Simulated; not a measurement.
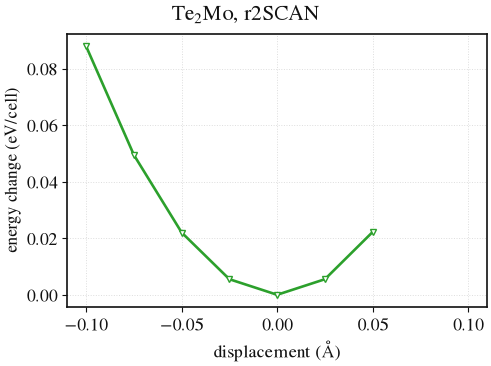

The figure shows the energy change against displacement for Te₂Mo, space group P-6m2 (No. 187).

Starting cell:
```
CELL_PARAMETERS angstrom
3.56023 0.00000 0.00000
-1.78012 3.08325 0.00000
0.00000 0.00000 17.52406
ATOMIC_POSITIONS crystal
Te 0.33333 0.66667 0.89786
Te 0.33333 0.66667 0.10214
Mo 0.00000 0.00000 0.00000
```

Calculation: all atoms of one element of a crystal moved along a line, all else fixed, by plane-wave density functional theory with PAW datasets, free energies less that of the undisturbed cell; scalar-relativistic. Level: r2SCAN, no spin polarisation.

- wave cutoff: 500 eV
- k mesh: 12×12×2
- occupations: Gaussian
- smearing width: 0.05 eV
- k shift: (0, 0, 0) (mesh steps)
- start: as given
- moved element: Te
- direction: (0, −0.7541, 0.6567) (Cartesian unit vector)

The points at displacement 0.0750 Å, 0.0875 Å and 0.1000 Å are left out of the plot. What values does the calculation give there?

| displacement (Å) | energy change (eV/cell) |
| --- | --- |
| 0.0750 | 0.0500 |
| 0.0875 | 0.0682 |
| 0.1000 | 0.0892 |

Limits of the calculation: reference crystal is not relaxed.

Cost: 10 of the runs behind this (r2SCAN single point; inputs of 3 atoms) needed 19 to 44 s of wall time each (median 32 s), on one thread of Intel Xeon 6975P-C (Granite Rapids). The hosts were shared, so the times are rough. The program was a development build.
